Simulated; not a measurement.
**Single-point calculation, with input and output: ZnO**

The run: single-point calculation of ZnO (slab, 16 atoms in the cell). Method and program: DFT PBEsol, scalar-relativistic, plane waves, PAW, no spin polarisation.

The structure derives from an entry of the Crystallography Open Database. It belongs to a series of runs on one base structure; here: (1 0 0) slab cut from the bulk. Figures and captions count atoms from 1; the log counts them from 0 in places.

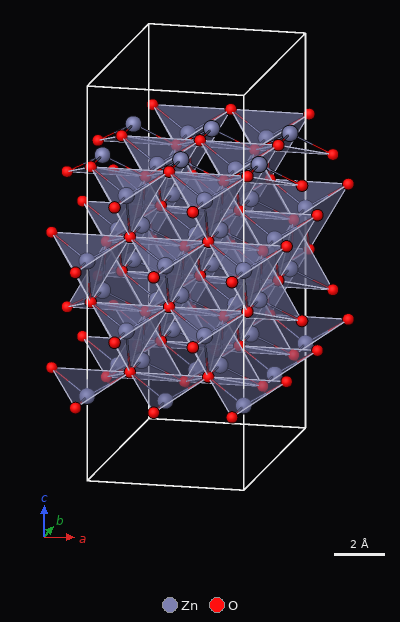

Fig. 1: The structure as given in the input (polyhedral view of the 2 × 2 repeat of the cell, with the vacuum cut short, seen slightly off an axis; polyhedra are completed across the faces of the cell). An atom can appear more than once, as a periodic image.

Input
```yaml
crystal:
  lattice:
    - [3.2300235105, 0.0, 0.0]
    - [0.0, 5.2142972728, 0.0]
    - [0.0, 0.0, 24.3242747163]
  atoms:
    - { symbol: Zn, position: [0.0, 0.9984156875, 0.3083339622] }
    - { symbol: O, position: [0.0, 0.6194843125, 0.3083339622] }
    - { symbol: Zn, position: [0.5, 0.4984156875, 0.3466671697] }
    - { symbol: O, position: [0.5, 0.1194843125, 0.3466671697] }
    - { symbol: Zn, position: [0.5, 0.9984156875, 0.4233335849] }
    - { symbol: O, position: [0.5, 0.6194843125, 0.4233335849] }
    - { symbol: Zn, position: [0.0, 0.4984156875, 0.4616667924] }
    - { symbol: O, position: [0.0, 0.1194843125, 0.4616667924] }
    - { symbol: Zn, position: [0.0, 0.9984156875, 0.5383332076] }
    - { symbol: O, position: [0.0, 0.6194843125, 0.5383332076] }
    - { symbol: Zn, position: [0.5, 0.4984156875, 0.5766664151] }
    - { symbol: O, position: [0.5, 0.1194843125, 0.5766664151] }
    - { symbol: Zn, position: [0.5, 0.9984156875, 0.6533328303] }
    - { symbol: O, position: [0.5, 0.6194843125, 0.6533328303] }
    - { symbol: Zn, position: [0.0, 0.4984156875, 0.6916660378] }
    - { symbol: O, position: [0.0, 0.1194843125, 0.6916660378] }
basis:
  ecutwfc: 420
kpoints:
  mp_grid: { grid: [8, 5, 1] }
hamiltonian:
  xc: pbesol
scf:
  occupations: { method: gaussian, width: 0.05 }
output:
  forces: true
  stress: true
  eigenvalues: true
efield:
  axis: 3
  dipole_correction: true
  ramp_width: 0.04
```

Hardware: 2 threads of Arm Neoverse V1, 24 GiB of memory available, shared host.

Run as:
```bash
dft run input.yaml --threads 2 --pin off --max-ram 5120MiB --backend cpu --events-out ev --progress --plain --runs-dir out
```

What the program printed
```
Engine: dft, aarch64-unknown-linux-gnu
Pseudopotentials: kind: paw
Pseudopotential: Zn, paw, valence charge 12, recommended cutoff 420 eV (normal), Zn.paw
Pseudopotential: O, paw, valence charge 6, recommended cutoff 420 eV (normal), O.paw
Functional definition: PBEsol
  exchange = pbesol_x
  correlation = pbesol_c
Crystal: 16 atoms, lattice volume = 409.677 Å³
Basis set: ecut = 420 eV, 8055 PW (Γ), exchange–correlation on 48×72×360 points (8 copies of the dense FFT grid, shifted against one another)
Bands: 88, of which v1, the nominal top of the filled ones, is band 72 counted from 1 (71 counted from 0)
Symmetry: 2 space group operations
k-points: 15 of 40 (time reversal used)
Non-local potential: Zn, projectors of the file, l = 0: 2, l = 1: 2, l = 2: 3, l = 3: 1
Non-local potential: O, projectors of the file, l = 0: 2, l = 1: 2, l = 2: 1
PAW form: soft (Blöchl's): semilocal exchange-correlation on the pseudo side does not see the compensation charge
PAW frozen core: Zn, regenerated for the run's functional, and the local potential with it (the file was generated under x = pbe(κ = 0.804, μ = 0.2195149727645171), c = pbe(β = 0.06672455060314922))
PAW frozen core: O, regenerated for the run's functional, and the local potential with it (the file was generated under x = pbe(κ = 0.804, μ = 0.2195149727645171), c = pbe(β = 0.06672455060314922))
PAW one-centre angular grid: Zn, 590 points (default); XC on 64 Gauss nodes
PAW one-centre angular grid: O, 110 points (default); XC on 64 Gauss nodes
Initial density: superposition of atomic densities (neutral atoms: chi_scale 0, normalization atom), corrected by the library's trained network
Initial wavefunctions: pseudopotential atomic-orbital guess
Functional: x = pbesol(κ = 0.804, μ = 0.12345679012345678), c = pbesol(β = 0.046)
SCF iter   1: F=—  HF=-30734.274056 eV  |F-HF|=—  |Δ(HF+E_count)|=         —  Δρ=1.09e-2  dr2=3.98e-1  ethr=1.77e-3  p=0.000 e·Å  D=6.22e-14 V/Å  ΔV_dip=-0.00 eV  dr2_dipole=7.01e-10  V_vac-E_F(+/−)=4.73/4.73 eV  ⟨swp⟩=7.9  Hψ=6258  notcnv=0  defer=40
efield: sawtooth ramp at fractional position 0.9800 (placed from the atoms, in the widest stretch of the axis that holds none; the zero of the levels goes with the place), width 0.0400; the density the first Hamiltonian is built on has a dipole p = 0.000 e·Å; the dipole correction subtracts the counter field D = 6.22e-14 V/Å, which shifts the + side's vacuum level by -0.00 eV against the − side's; the planar-averaged density in the ramp window peaks in size at 1.2e-5 e/Å³
preconditioner: auto → Resta (q_TF=auto, 2.292 Å⁻¹)  ε∞=4.6  [insulator: Δε(μ)=0.325 eV  Ē_g=11.622 eV  σ=0.050 eV  W_gap=1.00  n_scr=68 (ndim 8)  ℏωp=22.0 eV  f_vac=0.513  D(μ)=0.00/eV (n_scr^D=0)  ε∞_Penn≈4.6  vacuum switching on, ρ_ref=9.8e-3 e/Å³]
SCF iter   2: F=—  HF=-30734.176829 eV  |F-HF|=—  |Δ(HF+E_count)|=   9.72e-2  Δρ=2.71e-3  dr2=1.89e-2  ethr=2.76e-4  p=0.000 e·Å  D=3.99e-6 V/Å  ΔV_dip=-0.00 eV  dr2_dipole=8.16e-10  V_vac-E_F(+/−)=4.94/4.94 eV  ⟨swp⟩=2.1  Hψ=2684  notcnv=0  defer=157
SCF iter   3: F=—  HF=-30734.173145 eV  |F-HF|=—  |Δ(HF+E_count)|=   3.68e-3  Δρ=7.52e-4  dr2=2.33e-3  ethr=1.31e-5  p=0.000 e·Å  D=1.12e-6 V/Å  ΔV_dip=-0.00 eV  dr2_dipole=4.90e-12  V_vac-E_F(+/−)=4.90/4.90 eV  ⟨swp⟩=2.0  Hψ=2257  notcnv=0  defer=157
SCF iter   4: F=—  HF=-30734.173390 eV  |F-HF|=—  |Δ(HF+E_count)|=   2.44e-4  Δρ=5.44e-4  dr2=1.03e-3  ethr=1.62e-6  p=0.000 e·Å  D=9.20e-7 V/Å  ΔV_dip=-0.00 eV  dr2_dipole=1.57e-10  V_vac-E_F(+/−)=4.91/4.91 eV  ⟨swp⟩=2.0  Hψ=2171  notcnv=0  defer=157
SCF iter   5: F=—  HF=-30734.173296 eV  |F-HF|=—  |Δ(HF+E_count)|=   9.34e-5  Δρ=1.14e-4  dr2=4.01e-5  ethr=7.19e-7  p=-0.000 e·Å  D=-2.32e-7 V/Å  ΔV_dip=0.00 eV  dr2_dipole=5.97e-12  V_vac-E_F(+/−)=4.90/4.90 eV  ⟨swp⟩=2.0  Hψ=2171  notcnv=0  defer=157
SCF iter   6: F=—  HF=-30734.173468 eV  |F-HF|=—  |Δ(HF+E_count)|=   1.72e-4  Δρ=1.02e-4  dr2=3.45e-5  ethr=2.78e-8  p=0.000 e·Å  D=5.14e-7 V/Å  ΔV_dip=-0.00 eV  dr2_dipole=1.44e-11  V_vac-E_F(+/−)=4.90/4.90 eV  ⟨swp⟩=2.0  Hψ=2287  notcnv=0  defer=157
SCF iter   7: F=—  HF=-30734.173464 eV  |F-HF|=—  |Δ(HF+E_count)|=   3.72e-6  Δρ=3.23e-5  dr2=3.13e-6  ethr=2.40e-8  p=0.000 e·Å  D=3.34e-7 V/Å  ΔV_dip=-0.00 eV  dr2_dipole=8.35e-13  V_vac-E_F(+/−)=4.90/4.90 eV  ⟨swp⟩=2.0  Hψ=2231  notcnv=0  defer=157
SCF iter   8: F=—  HF=-30734.173464 eV  |F-HF|=—  |Δ(HF+E_count)|=   5.74e-7  Δρ=8.26e-6  dr2=2.29e-7  ethr=2.17e-9  p=0.000 e·Å  D=1.26e-7 V/Å  ΔV_dip=-0.00 eV  dr2_dipole=9.22e-14  V_vac-E_F(+/−)=4.90/4.90 eV  ⟨swp⟩=2.0  Hψ=2243  notcnv=0  defer=157
SCF iter   9: F=-30734.173464 eV  HF=-30734.173464 eV  |F-HF|=5.01e-8  |Δ(HF+E_count)|=   2.38e-9  Δρ=5.13e-6  dr2=8.79e-8  ethr=6.94e-11  p=0.000 e·Å  D=1.42e-7 V/Å  ΔV_dip=-0.00 eV  dr2_dipole=1.09e-12  V_vac-E_F(+/−)=4.90/4.90 eV  ⟨swp⟩=15.3  Hψ=7721  notcnv=0
SCF 1 converged in 9 iterations: F = -30734.173464 eV  dr2 = 8.79e-8
  greatest PAW one-centre occupation: 0.988 electrons in one spin orbital (limit 2), on the Zn atom at site 14 (counted from 0), in its partial waves of l = 2
```

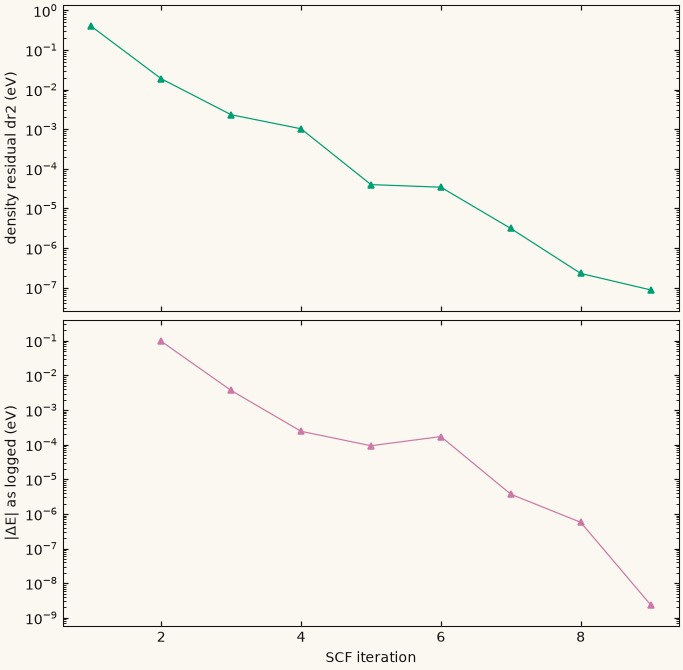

Fig. 2: Convergence of the self-consistent field: density residual dr2 and size of the energy change against the SCF iteration. The residual falls at every step.

```
SCF converged after 9 iterations
Free energy (F): -30734.173464 eV
Harris-Foulkes:  -30734.173464 eV  (|F-HF|=5.01e-8)
Internal energy: -30734.173464 eV  (E = F + TS)
E sigma→0 (E₀):  -30734.173464 eV
Fermi energy:    0.887877 eV
Dipole field:    D = -0.000001 V/Å  (p = -0.000002 e·Å, saw-weighted, corrected)
Work function:   Φ+ = 4.9000 eV   Φ− = 4.9000 eV
Levels:          The Fermi level and band energies are counted from a zero that moves with the ramp; work functions are not
--- Per-component energies (eV) ---
  E_band       = -723.771364
  E_kinetic    = 2435.653411
  E_local      = -151311.488778  (includes V_loc(G=0)·N_el)
  E_nonlocal   = 5349.473461
  E_hartree    = 73730.422042
  E_xc         = -1656.686621
  E_vxc        = -1153.406249  (∫ρ·V_xc dr)
  E_paw        = -15575.755106  (= ΣΔE_a)
  E_vpaw       = -3504.819427  (= ΣTr[D̂ρ^β])
  E_aug_tail   = 0.016735  (compensation charges beyond the density's cutoff)
  E_efield     = 0.000000  (sawtooth field / dipole correction)
  E_vefield    = 0.000000  (∫n·V_field dr)
  E_ewald      = 56287.530250
  E_core_change = 6.661143  (= ΣΔE_core)
  E_smearing   = -0.000000  (= −TS)
  E_closure    = -0.000000  (closes the sum)
  Σ components = -30734.173464   (vs F -30734.173464, Δ=0.00e0)
--- Forces (eV/Å), atoms counted from 1 ---
  atom   1  Zn     0.00000000    -1.41756114     1.22956987
  atom   2  O      0.00000000     0.75846283     0.16983648
  atom   3  Zn     0.00000000     0.71593227    -0.78734877
  atom   4  O      0.00000000     0.06547662    -0.94613290
  atom   5  Zn     0.00000000    -0.22027355     0.19433679
  atom   6  O      0.00000000     0.03446934     0.33919580
  atom   7  Zn     0.00000000     0.07726299    -0.11525608
  atom   8  O      0.00000000    -0.01375900    -0.17897002
  atom   9  Zn     0.00000000     0.07726311     0.11525267
  atom  10  O      0.00000000    -0.01375882     0.17897329
  atom  11  Zn     0.00000000    -0.22027331    -0.19433884
  atom  12  O      0.00000000     0.03446925    -0.33919348
  atom  13  Zn     0.00000000     0.71593237     0.78734795
  atom  14  O      0.00000000     0.06547638     0.94613367
  atom  15  Zn     0.00000000    -1.41756108    -1.22956997
  atom  16  O      0.00000000     0.75846289    -0.16983776
  max |Σ_I F_I| component: 2.11e-5 eV/Å
--- Stress (GPa, compression-positive) ---
       -1.071193       0.000000       0.000000
        0.000000      -2.327796       0.000001
        0.000000       0.000001      -0.609645
  P = ⅓ Tr σ = -1.3362 GPa (-13.362 kbar)
--- Band table (eV; the first three rows and the last of 15) ---
  k-point 0: bands = ["-17.7275", "-17.6205", "-17.3857", "-17.1038", "-16.9075", "-16.7803", "-15.7333", "-15.7323", "-6.0027", "-5.9647", "-5.7494", "-5.7468", "-5.6129", "-5.5687", "-5.4791", "-5.4612", "-5.3624", "-5.3434", "-5.3409", "-5.2425", "-5.1943", "-5.1470", "-5.0688", "-5.0007", "-4.9737", "-4.9395", "-4.9281", "-4.9034", "-4.8098", "-4.8030", "-4.6846", "-4.6473", "-4.4218", "-4.4087", "-4.2938", "-4.2807", "-4.2194", "-4.2094", "-4.1980", "-4.1838", "-4.0600", "-3.9929", "-3.9642", "-3.9604", "-3.7974", "-3.7674", "-3.6843", "-3.6566", "-3.6366", "-3.6357", "-3.4635", "-3.4167", "-2.7495", "-2.6722", "-2.4409", "-1.8286", "-1.7584", "-1.4630", "-1.4200", "-0.9970", "-0.8416", "-0.6514", "-0.5959", "-0.3119", "-0.2299", "-0.0023", "0.0124", "0.0763", "0.2573", "0.2760", "0.6126", "0.6603", "1.1154", "1.8061", "2.9934", "4.3090", "5.4238", "5.8064", "5.9528", "6.0620", "6.7158", "6.8683", "7.5191", "7.6810", "8.0373", "8.0717", "8.4613", "8.4759"]
  k-point 1: bands = ["-17.6779", "-17.5928", "-17.3614", "-17.0859", "-16.9679", "-16.8189", "-15.7445", "-15.7435", "-6.0347", "-5.9979", "-5.7487", "-5.7465", "-5.6762", "-5.6689", "-5.5873", "-5.5786", "-5.4672", "-5.4026", "-5.3288", "-5.2421", "-5.2262", "-5.1673", "-5.0866", "-5.0377", "-5.0268", "-4.9428", "-4.9332", "-4.9327", "-4.9287", "-4.8515", "-4.7753", "-4.7128", "-4.4767", "-4.4206", "-4.2935", "-4.2917", "-4.2196", "-4.1915", "-4.1832", "-4.1811", "-4.0875", "-4.0004", "-3.9845", "-3.9323", "-3.8420", "-3.7473", "-3.6431", "-3.6414", "-3.4210", "-3.2602", "-3.1778", "-3.1501", "-2.8098", "-2.2735", "-2.1707", "-1.8800", "-1.6820", "-1.3627", "-1.2998", "-1.0752", "-0.9312", "-0.6020", "-0.5368", "-0.5153", "-0.4175", "-0.2666", "-0.0868", "-0.0105", "0.2301", "0.2537", "0.5547", "0.6002", "1.8243", "2.1830", "3.2149", "4.3848", "5.4708", "5.5610", "5.8991", "5.9871", "6.4836", "6.4941", "7.2093", "7.2830", "7.7088", "8.2581", "8.7904", "8.8127"]
  k-point 2: bands = ["-17.5780", "-17.5485", "-17.2846", "-17.1397", "-17.0069", "-16.9133", "-15.7628", "-15.7623", "-6.0869", "-6.0693", "-5.8064", "-5.7903", "-5.7621", "-5.7495", "-5.7471", "-5.7462", "-5.5605", "-5.5226", "-5.2860", "-5.2604", "-5.2314", "-5.2280", "-5.1026", "-5.0978", "-5.0705", "-5.0037", "-4.9822", "-4.9809", "-4.9287", "-4.9185", "-4.8458", "-4.8240", "-4.4724", "-4.4404", "-4.3165", "-4.3126", "-4.1905", "-4.1739", "-4.1447", "-4.1376", "-4.0257", "-4.0178", "-4.0158", "-3.9490", "-3.8613", "-3.8050", "-3.6503", "-3.6494", "-3.2762", "-3.0894", "-2.7152", "-2.5469", "-2.3875", "-2.1597", "-1.6091", "-1.4080", "-1.3772", "-1.3747", "-1.3557", "-1.1964", "-0.9237", "-0.8131", "-0.7447", "-0.6782", "-0.5785", "-0.3944", "-0.3812", "-0.2071", "0.2613", "0.2658", "0.4563", "0.4797", "2.7185", "2.8123", "3.8467", "4.6128", "4.8730", "5.2737", "5.7004", "5.7822", "6.1264", "6.2937", "6.7591", "7.1344", "7.6829", "7.9043", "8.1295", "8.6881"]
  k-point 14: bands = ["-17.2714", "-17.2711", "-16.9835", "-16.9093", "-16.7815", "-16.7788", "-15.5307", "-15.5307", "-5.8805", "-5.8765", "-5.8288", "-5.8268", "-5.6674", "-5.6634", "-5.5889", "-5.5444", "-5.2751", "-5.2617", "-5.2158", "-5.2115", "-5.1218", "-5.0611", "-5.0162", "-4.9659", "-4.9626", "-4.8683", "-4.8249", "-4.8244", "-4.7670", "-4.7384", "-4.6555", "-4.6478", "-4.6133", "-4.6120", "-4.3472", "-4.3434", "-4.0342", "-4.0213", "-4.0138", "-3.9992", "-3.9420", "-3.8880", "-3.8818", "-3.8687", "-3.7024", "-3.6841", "-3.6313", "-3.5862", "-3.3847", "-3.3542", "-3.3172", "-3.3139", "-3.1602", "-3.1318", "-3.0492", "-2.9899", "-2.0380", "-1.8323", "-1.8204", "-1.4220", "-1.3255", "-1.3088", "-1.3052", "-1.0840", "-0.9229", "-0.9088", "-0.8311", "-0.8014", "-0.7613", "-0.7540", "-0.0603", "-0.0548", "4.4497", "4.4816", "5.8594", "6.1255", "6.1850", "6.4491", "6.5606", "6.7157", "7.0592", "7.1926", "8.5336", "8.5687", "8.7534", "9.0250", "9.1939", "9.2856"]
```

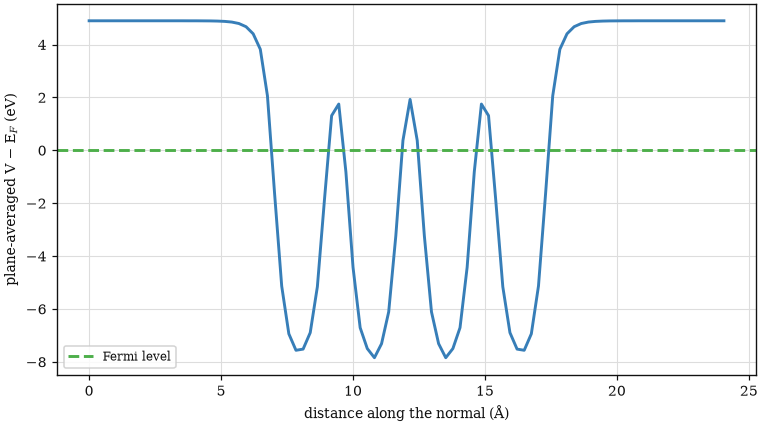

Fig. 3: Plane average of the electrostatic potential energy of an electron across the cell, from the Fermi level. The vacuum level lies 4.90 eV above the Fermi level.

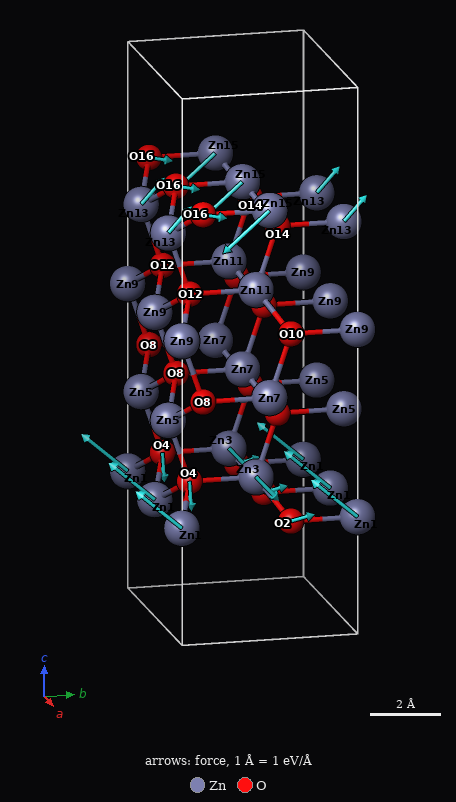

Fig. 4: Forces on the atoms as teal arrows (ball-and-stick view of the 2 × 1 repeat of the cell, with the vacuum cut short, seen slightly off an axis; atoms are numbered from 1 in the order of the input). The largest act on Zn1, Zn15 (1.88 eV/Å); Zn3, Zn13 (1.06 eV/Å); O4, O14 (0.95 eV/Å); O2, O16 (0.78 eV/Å). The geometry is not a stationary point of this energy.

Key numbers

```json
{"quantity": "outcome", "value": "converged"}
{"quantity": "electrons treated", "value": "144"}
{"quantity": "free energy", "value": "−30734.1735 eV"}
{"quantity": "vacuum level above the Fermi level, top face", "value": "4.90 eV"}
{"quantity": "vacuum level above the Fermi level, bottom face", "value": "4.90 eV"}
{"quantity": "Fermi energy", "value": "0.888 eV"}
{"quantity": "gap on the k-point mesh", "value": "0.46 eV"}
{"quantity": "vacuum level above the Fermi level (upper face)", "value": "4.90 eV"}
{"quantity": "largest force (length of the vector)", "value": "1.877 eV/Å"}
{"quantity": "wall time", "value": "46 s (CPU time 92 s)"}
{"quantity": "peak memory", "value": "0.94 GiB"}
```
